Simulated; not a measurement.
Run report: PtS₂, single-point calculation

- system: PtS₂ (slab, 12 atoms in the cell)
- method: DFT PBE+D3(BJ), scalar-relativistic, plane waves, PAW, no spin polarisation

The structure derives from an entry of the Crystallography Open Database. It belongs to a series of runs on one base structure; here: the slab at its places in the relaxed adsorbed structure. Figures and captions count atoms from 1; the log counts them from 0 in places.

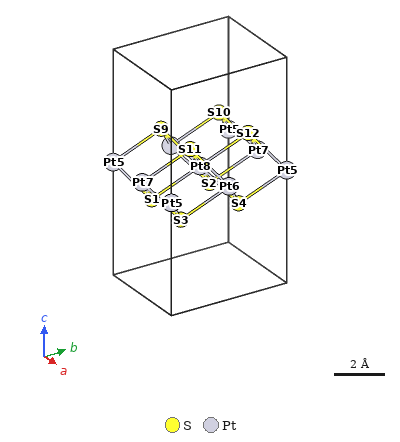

*The structure as given in the input (ball-and-stick view of the cell of the calculation, with the vacuum cut short, seen slightly off an axis; atoms are numbered from 1 in the order of the input).*

Near neighbours in the crystal (not all of them lie inside the picture): S has 3 Pt at 2.40 Å; Pt has 6 S at 2.40 Å.

**Input file**
```yaml
crystal:
  lattice:
    - [7.1666166682, 0.0, 0.0]
    - [-3.5833083341, 6.2064720939, 0.0]
    - [0.0, 0.0, 22.6283432108]
  atoms:
    - { symbol: S, position: [0.3333333333, 0.1666666667, 0.3535389191] }
    - { symbol: S, position: [0.3333333334, 0.6666666667, 0.3535389191] }
    - { symbol: S, position: [0.8333333333, 0.1666666667, 0.3535389191] }
    - { symbol: S, position: [0.8333333333, 0.6666666667, 0.3535389191] }
    - { symbol: Pt, position: [0.0001666301, 0.0003332603, 0.4071140599] }
    - { symbol: Pt, position: [0.0001339115, 0.499912019, 0.407500163] }
    - { symbol: Pt, position: [0.4999769062, -4.61877e-05, 0.4073398455] }
    - { symbol: Pt, position: [0.4997781076, 0.499912019, 0.407500163] }
    - { symbol: S, position: [0.1662230432, 0.3324460865, 0.4612378111] }
    - { symbol: S, position: [0.1661399589, 0.8339764251, 0.4609765346] }
    - { symbol: S, position: [0.6665067585, 0.3330135171, 0.4612792932] }
    - { symbol: S, position: [0.6678364663, 0.8339764251, 0.4609765346] }
basis:
  ecutwfc: 420
kpoints:
  mp_grid: { grid: [3, 3, 1] }
hamiltonian:
  xc: pbe
  dispersion: d3bj
scf:
  occupations: { method: gaussian, width: 0.05 }
output:
  forces: true
  eigenvalues: true
  write_density: true
  volumetric_format: npy
efield:
  axis: 3
  dipole_correction: true
  ramp_width: 0.04
```

Run on 2 threads of Arm Neoverse V1, 24 GiB of memory available, shared host.

Launched with:
```bash
dft run input.yaml --threads 2 --pin off --max-ram 5120MiB --backend cpu --events-out ev --progress --plain --runs-dir out
```

**Output**
```
Engine: dft, aarch64-unknown-linux-gnu
Pseudopotentials: kind: paw
Pseudopotential: S, paw, valence charge 6, recommended cutoff 420 eV (normal), S.paw
Pseudopotential: Pt, paw, valence charge 18, recommended cutoff 420 eV (normal), Pt.paw
Functional definition: PBE
  parameter kappa = 0.804
  parameter beta = 0.06672455060314922
  exchange = pbe_x(kappa = kappa, mu = beta*pi^2/3)
  correlation = pbe_c(beta = beta)
Crystal: 12 atoms, lattice volume = 1006.495 Å³
Basis set: ecut = 420 eV, 19533 PW (Γ), exchange–correlation on 96×96×320 points (8 copies of the dense FFT grid, shifted against one another)
Bands: 72, of which v1, the nominal top of the filled ones, is band 60 counted from 1 (59 counted from 0)
Symmetry: 2 space group operations
Space group: Cm (ITA 8), of the structure as read, at distance tolerance 1.0e-4 Å
k-points: 4 of 9 (time reversal used)
Non-local potential: S, projectors of the file, l = 0: 2, l = 1: 2, l = 2: 2
Non-local potential: Pt, projectors of the file, l = 0: 3, l = 1: 2, l = 2: 2, l = 3: 1
PAW form: soft (Blöchl's): semilocal exchange-correlation on the pseudo side does not see the compensation charge
PAW one-centre angular grid: S, 110 points (default); XC on 64 Gauss nodes
PAW one-centre angular grid: Pt, 590 points (default); XC on 64 Gauss nodes
Initial density: superposition of atomic densities (neutral atoms: chi_scale 0, normalization atom), corrected by the library's trained network
Initial wavefunctions: pseudopotential atomic-orbital guess
Functional: x = pbe(κ = 0.804, μ = 0.2195149727645171), c = pbe(β = 0.06672455060314922)
SCF iter   1: F=—  HF=-57316.255804 eV  |F-HF|=—  |Δ(HF+E_count)|=         —  Δρ=1.34e-3  dr2=1.51e-2  ethr=1.77e-3  p=0.000 e·Å  D=1.36e-5 V/Å  ΔV_dip=-0.00 eV  dr2_dipole=1.28e-7  V_vac-E_F(+/−)=5.43/5.43 eV  ⟨swp⟩=12.2  Hψ=1378  notcnv=0
efield: sawtooth ramp at fractional position 0.8874 (placed from the atoms, in the widest stretch of the axis that holds none; the zero of the levels goes with the place), width 0.0400; the density the first Hamiltonian is built on has a dipole p = 0.000 e·Å; the dipole correction subtracts the counter field D = 1.36e-5 V/Å, which shifts the + side's vacuum level by -0.00 eV against the − side's; the planar-averaged density in the ramp window peaks in size at 1.4e-6 e/Å³
preconditioner: auto → Resta (q_TF=auto, 1.914 Å⁻¹)  ε∞=2.7  [insulator: Δε(μ)=2.036 eV  Ē_g=8.383 eV  σ=0.050 eV  W_gap=1.00  n_scr=108 (ndim 8)  ℏωp=11.0 eV  f_vac=0.734  D(μ)=0.00/eV (n_scr^D=0)  ε∞_Penn≈2.7  vacuum switching on, ρ_ref=5.1e-3 e/Å³]
SCF iter   2: F=—  HF=-57316.255584 eV  |F-HF|=—  |Δ(HF+E_count)|=   2.20e-4  Δρ=7.05e-4  dr2=3.14e-3  ethr=1.26e-5  p=-0.000 e·Å  D=-2.89e-5 V/Å  ΔV_dip=0.00 eV  dr2_dipole=1.71e-7  V_vac-E_F(+/−)=5.38/5.38 eV  ⟨swp⟩=2.5  Hψ=623  notcnv=0  defer=13
SCF iter   3: F=—  HF=-57316.256916 eV  |F-HF|=—  |Δ(HF+E_count)|=   1.33e-3  Δρ=3.60e-4  dr2=2.18e-3  ethr=2.62e-6  p=0.000 e·Å  D=6.86e-5 V/Å  ΔV_dip=-0.00 eV  dr2_dipole=2.99e-6  V_vac-E_F(+/−)=5.35/5.36 eV  ⟨swp⟩=2.0  Hψ=446  notcnv=0  defer=13
SCF iter   4: F=—  HF=-57316.256638 eV  |F-HF|=—  |Δ(HF+E_count)|=   2.78e-4  Δρ=8.92e-5  dr2=1.12e-4  ethr=1.82e-6  p=-0.000 e·Å  D=-6.36e-5 V/Å  ΔV_dip=0.00 eV  dr2_dipole=1.48e-6  V_vac-E_F(+/−)=5.34/5.34 eV  ⟨swp⟩=2.0  Hψ=413  notcnv=0  defer=13
SCF iter   5: F=—  HF=-57316.256659 eV  |F-HF|=—  |Δ(HF+E_count)|=   2.05e-5  Δρ=5.18e-5  dr2=1.53e-4  ethr=9.33e-8  p=0.001 e·Å  D=2.02e-4 V/Å  ΔV_dip=-0.00 eV  dr2_dipole=2.24e-5  V_vac-E_F(+/−)=5.34/5.34 eV  ⟨swp⟩=2.2  Hψ=440  notcnv=0  defer=13
SCF iter   6: F=—  HF=-57316.256633 eV  |F-HF|=—  |Δ(HF+E_count)|=   2.57e-5  Δρ=2.46e-5  dr2=1.66e-5  ethr=9.33e-8  p=-0.000 e·Å  D=-4.53e-5 V/Å  ΔV_dip=0.00 eV  dr2_dipole=5.89e-7  V_vac-E_F(+/−)=5.34/5.34 eV  ⟨swp⟩=2.0  Hψ=340  notcnv=0  defer=13
SCF iter   7: F=—  HF=-57316.256784 eV  |F-HF|=—  |Δ(HF+E_count)|=   1.51e-4  Δρ=7.19e-6  dr2=7.86e-7  ethr=1.38e-8  p=-0.000 e·Å  D=-7.18e-6 V/Å  ΔV_dip=0.00 eV  dr2_dipole=1.67e-9  V_vac-E_F(+/−)=5.34/5.34 eV  ⟨swp⟩=2.0  Hψ=416  notcnv=0  defer=13
SCF iter   8: F=—  HF=-57316.256784 eV  |F-HF|=—  |Δ(HF+E_count)|=   2.50e-7  Δρ=7.29e-6  dr2=1.14e-6  ethr=6.55e-10  p=-0.000 e·Å  D=-9.61e-6 V/Å  ΔV_dip=0.00 eV  dr2_dipole=8.92e-10  V_vac-E_F(+/−)=5.34/5.34 eV  ⟨swp⟩=2.0  Hψ=457  notcnv=0  defer=13
SCF iter   9: F=-57316.256784 eV  HF=-57316.256784 eV  |F-HF|=1.13e-9  |Δ(HF+E_count)|=   1.48e-7  Δρ=9.86e-7  dr2=1.18e-8  ethr=8.33e-11  p=-0.000 e·Å  D=-8.34e-6 V/Å  ΔV_dip=0.00 eV  dr2_dipole=2.27e-12  V_vac-E_F(+/−)=5.34/5.34 eV  ⟨swp⟩=15.8  Hψ=1433  notcnv=0
SCF 1 converged in 9 iterations: F = -57316.256784 eV  dr2 = 1.18e-8
  greatest PAW one-centre occupation: 1.000 electrons in one spin orbital (limit 2), on the Pt atom at site 4 (counted from 0), in its partial waves of l = 0
SCF converged after 9 iterations
Free energy (F): -57316.256784 eV
Harris-Foulkes:  -57316.256784 eV  (|F-HF|=1.13e-9)
Internal energy: -57316.256784 eV  (E = F + TS)
E sigma→0 (E₀):  -57316.256784 eV
Fermi energy:    -1.746729 eV
Dipole field:    D = -0.000009 V/Å  (p = -0.000051 e·Å, saw-weighted, corrected)
Work function:   Φ+ = 5.3356 eV   Φ− = 5.3354 eV
Levels:          The Fermi level and band energies are counted from a zero that moves with the ramp; work functions are not
--- Per-component energies (eV) ---
  E_band       = -2798.621178
  E_kinetic    = 3394.875485
  E_local      = -91283.104117  (includes V_loc(G=0)·N_el)
  E_nonlocal   = 1020.312470
  E_hartree    = 43583.166440
  E_xc         = -1821.030692
  E_vxc        = -1906.837262  (∫ρ·V_xc dr)
  E_paw        = -42615.142791  (= ΣΔE_a)
  E_vpaw       = -1190.186728  (= ΣTr[D̂ρ^β])
  E_aug_tail   = 0.000759  (compensation charges beyond the density's cutoff)
  E_efield     = 0.000000  (sawtooth field / dipole correction)
  E_vefield    = -0.000001  (∫n·V_field dr)
  E_ewald      = 30407.910608
  E_disp       = -3.244947  (pairwise vdW)
  E_smearing   = -0.000000  (= −TS)
  E_closure    = 0.000000  (closes the sum)
  Σ components = -57316.256784   (vs F -57316.256784, Δ=0.00e0)
--- Forces (eV/Å), atoms counted from 1 ---
  atom   1  S      0.02013072     0.02854255    -0.01355467
  atom   2  S      0.00000000    -0.01520334     0.02306378
  atom   3  S     -0.02013072     0.02854255    -0.01355467
  atom   4  S      0.00000000    -0.03530876     0.00148875
  atom   5  Pt     0.00000000    -0.03711907     0.01764605
  atom   6  Pt    -0.04546033     0.00795254    -0.03774108
  atom   7  Pt     0.00000000     0.01366150    -0.00081083
  atom   8  Pt     0.04546033     0.00795254    -0.03774108
  atom   9  S      0.00000000     0.04711883    -0.00326359
  atom  10  S      0.05654898    -0.02810272     0.03720169
  atom  11  S      0.00000000     0.01006768    -0.01000729
  atom  12  S     -0.05654898    -0.02810272     0.03720169
  max |Σ_I F_I| component: 7.13e-5 eV/Å
--- Band table (eV) ---
  k-point 0: bands = ["-101.2976", "-101.2847", "-101.2825", "-101.2824", "-55.5430", "-55.5416", "-55.5316", "-55.5245", "-55.5228", "-55.5193", "-55.5148", "-55.5134", "-55.4036", "-55.3898", "-55.3876", "-55.3868", "-16.7735", "-15.1680", "-15.1669", "-15.1653", "-14.8264", "-14.8233", "-14.8152", "-14.5108", "-9.0786", "-9.0779", "-9.0737", "-8.3374", "-8.3370", "-7.8981", "-7.7295", "-7.7291", "-7.7139", "-6.7493", "-6.7360", "-6.7347", "-6.5198", "-6.5180", "-6.5177", "-5.6266", "-5.6265", "-4.9721", "-4.9714", "-4.9642", "-4.9062", "-4.8964", "-4.8935", "-4.8340", "-4.8315", "-4.8291", "-4.4569", "-4.4506", "-4.4462", "-4.1159", "-4.1152", "-4.1120", "-3.5237", "-3.4147", "-3.0820", "-3.0817", "-0.0002", "0.0027", "0.0056", "0.2104", "0.2183", "0.2212", "0.4312", "0.4322", "2.6291", "2.7510", "2.7560", "2.7774"]
  k-point 1: bands = ["-101.2976", "-101.2847", "-101.2825", "-101.2824", "-55.5419", "-55.5388", "-55.5282", "-55.5248", "-55.5236", "-55.5209", "-55.5190", "-55.5139", "-55.4036", "-55.3895", "-55.3879", "-55.3868", "-16.4430", "-15.6491", "-15.1616", "-15.1568", "-14.8493", "-14.8424", "-14.7688", "-14.5982", "-8.5994", "-8.5949", "-8.3498", "-8.2602", "-8.1349", "-7.8336", "-7.8326", "-7.7998", "-7.6095", "-7.4143", "-7.0745", "-7.0724", "-6.6521", "-6.3639", "-6.3528", "-6.2444", "-6.2444", "-6.1893", "-5.8486", "-5.8090", "-4.9049", "-4.8852", "-4.8660", "-4.7070", "-4.7052", "-4.4837", "-4.0315", "-4.0287", "-3.9145", "-3.6735", "-3.2318", "-3.2250", "-3.1865", "-3.0249", "-3.0058", "-2.8053", "-0.7304", "-0.6498", "-0.6058", "-0.5895", "-0.1742", "-0.1614", "0.0589", "0.1014", "2.9269", "3.3277", "3.5054", "3.5185"]
  k-point 2: bands = ["-101.2976", "-101.2847", "-101.2825", "-101.2824", "-55.5410", "-55.5395", "-55.5293", "-55.5257", "-55.5224", "-55.5201", "-55.5178", "-55.5153", "-55.4036", "-55.3896", "-55.3875", "-55.3871", "-16.4430", "-15.6491", "-15.1599", "-15.1586", "-14.8476", "-14.8439", "-14.7689", "-14.5982", "-8.5976", "-8.5965", "-8.3493", "-8.2608", "-8.1343", "-7.8342", "-7.8322", "-7.8001", "-7.6095", "-7.4144", "-7.0755", "-7.0717", "-6.6520", "-6.3628", "-6.3540", "-6.2454", "-6.2438", "-6.1895", "-5.8483", "-5.8094", "-4.9005", "-4.8894", "-4.8660", "-4.7073", "-4.7046", "-4.4838", "-4.0317", "-4.0281", "-3.9146", "-3.6732", "-3.2296", "-3.2276", "-3.1864", "-3.0245", "-3.0059", "-2.8056", "-0.7304", "-0.6505", "-0.6043", "-0.5896", "-0.1699", "-0.1661", "0.0613", "0.0982", "2.9269", "3.3276", "3.5068", "3.5173"]
  k-point 3: bands = ["-101.2976", "-101.2847", "-101.2825", "-101.2824", "-55.5398", "-55.5385", "-55.5265", "-55.5260", "-55.5241", "-55.5205", "-55.5197", "-55.5160", "-55.4036", "-55.3895", "-55.3878", "-55.3871", "-15.8807", "-15.8664", "-15.8626", "-14.8858", "-14.8819", "-14.7321", "-14.7294", "-14.7254", "-8.1305", "-8.0416", "-8.0351", "-8.0323", "-7.9685", "-7.9582", "-7.9501", "-7.8816", "-7.8798", "-7.3342", "-7.3269", "-7.3242", "-6.5698", "-6.5583", "-6.5496", "-6.4448", "-6.4436", "-6.4389", "-6.1825", "-6.1802", "-5.2446", "-4.9799", "-4.8424", "-4.8404", "-4.8351", "-3.5754", "-3.5684", "-3.5670", "-3.5033", "-3.5004", "-3.2785", "-3.2740", "-3.2705", "-2.7667", "-2.7642", "-2.7620", "-0.6665", "-0.6616", "-0.6592", "-0.6531", "-0.6424", "-0.6388", "-0.6187", "-0.6105", "4.0733", "4.0767", "4.0808", "4.1158"]
```

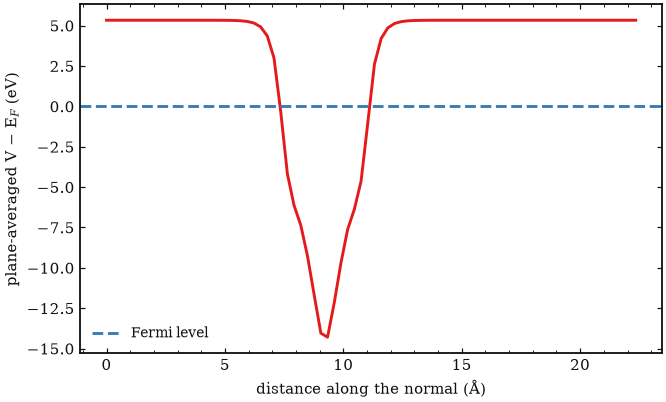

*Plane average of the electrostatic potential energy of an electron across the cell, from the Fermi level.*

The vacuum level lies 5.34 eV above the Fermi level.

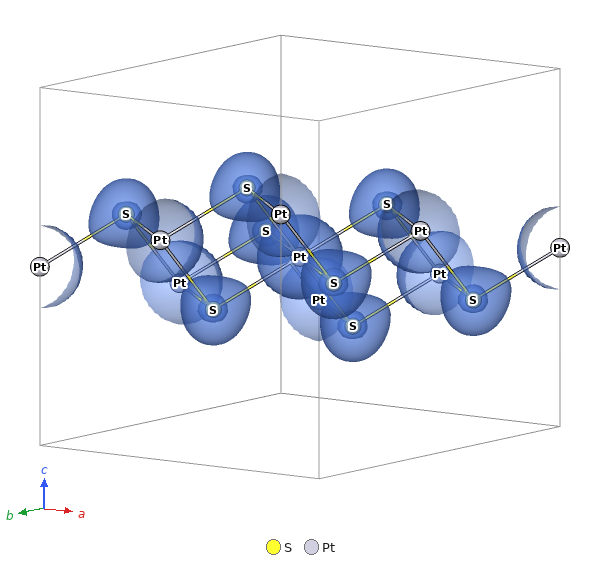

*Isosurface of the valence charge density (pseudo) at 0.8 e/Å³ (blue), seen at an oblique angle. Sticks mark near contacts.*

At this value the density breaks into separate islands; it holds about 60 % of the electrons treated as valence (semicore included). It is pinched off along the Pt–S (2.40 Å) contacts. On the grid the lowest density along these lines, outside the cores, is 0.66 e/Å³ (Pt–S, 2.40 Å). The plotted fields are those of the smooth pseudo-waves, so they aren't physical inside the PAW spheres.

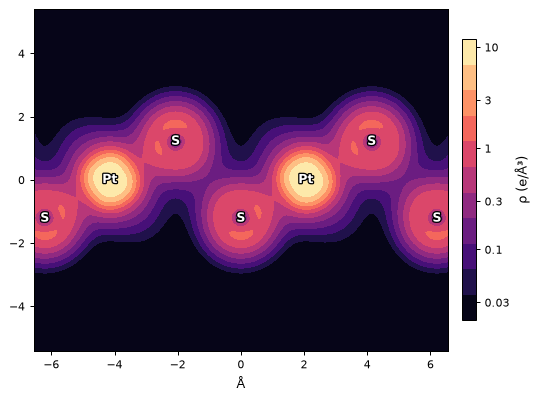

*Valence pseudo-density on the (110) plane of the calculation cell, a cut from vacuum to vacuum.*

The section cuts through S and Pt sites. Pt–S (2.40 Å): the density is about 0.65 e/Å³ at the midpoint. The density dies away to nearly zero in the vacuum.

**Summary**

- outcome: converged
- electrons treated: 120
- free energy: −57316.2568 eV
- vacuum level above the Fermi level, top face: 5.34 eV
- vacuum level above the Fermi level, bottom face: 5.34 eV
- Fermi energy: −1.747 eV
- gap on the k-point mesh: 2.03 eV
- vacuum level above the Fermi level (upper face): 5.34 eV
- largest force (length of the vector): 0.073 eV/Å
- wall time: 21 s (CPU time 37 s)
- peak memory: 1.2 GiB

Spin–orbit coupling is left out, which matters for Pt.
